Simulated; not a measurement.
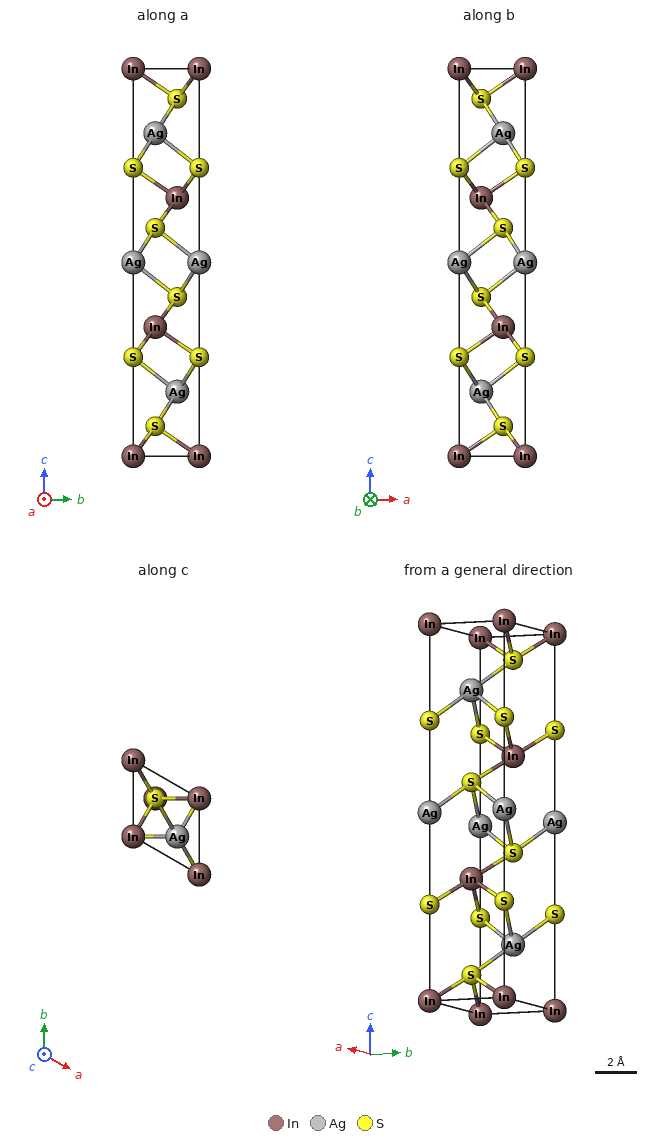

A ball-and-stick rendering, viewed along the a axis, along the b axis, along the c axis and from a general direction. The lines enclose the conventional unit cell; boundary atoms appear with their images.

Cell dimensions are a = 3.79 Å, b = 3.79 Å, c = 19.27 Å, α = 90.00°, β = 90.00°, γ = 120.00°.

Treated as bonds: Ag–S up to 3.25 Å, In–S up to 3.21 Å (cut-off distances).

What is the formula unit?

Answer. InAgS$_{2}$. The cell holds 3 In, 3 Ag, 6 S, counting shared atoms by their share.

Identify the Bravais lattice.

Answer. Rhombohedral (trigonal R) lattice; the crystal system is trigonal.

Give the space group.

Answer. R-3m (No. 166), with In on 3a, Ag on 3b and S on 6c.

Give the prototype.

Answer. Α-NaFeO₂ type.

In how many dimensions do the bonds extend?

Answer. The bonds build a three-dimensional framework.

Provenance: a structure as deposited in the Crystallography Open Database. Earlier steps of the study may have refined or changed the cell and positions. A calculation with the program used it as input.

The HSE06 single point behind this (4 atoms in its input) took 8.6 min (wall time) on 2 threads (processor not recorded). Launch command: `dft run input.yaml --threads 2 --pin off --max-ram 2211MiB --backend cpu --events-out ev --progress --plain --runs-dir out`. The program was a development build.
